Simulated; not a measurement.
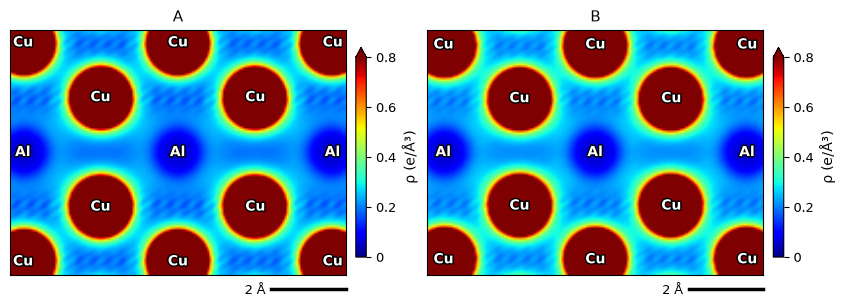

AlCu3. The valence pseudo-density of two cells that differ in size, on the (011̄) plane of each (indices in the axes of the calculation cell), at one length scale and on one colour scale: A has 12.7 Å³ an atom and B 12.0.

Computed with DFT PBEsol, scalar-relativistic, plane waves, PAW.

Core electrons are frozen (PAW), and the valence fields are smoothed inside the atomic spheres.

What does the compression do to the bonding and the properties?

Answer. From the larger cell to the smaller, the shortest Al–Cu contact goes from 2.55 to 2.50 Å, and the density at its midpoint from 0.27 to 0.29 e/Å³; Cu–Cu goes from 2.55 to 2.50 Å, and the density at its midpoint from 0.27 to 0.3 e/Å³; the pressure goes from −8 to 0.0 GPa.

Of two timed runs behind this (PBEsol single point; inputs of 4 atoms), the shorter needed 7.8 s of wall time and the longer 48 s, on one thread of Arm Neoverse V2. The hosts were shared, and the program was a development build.
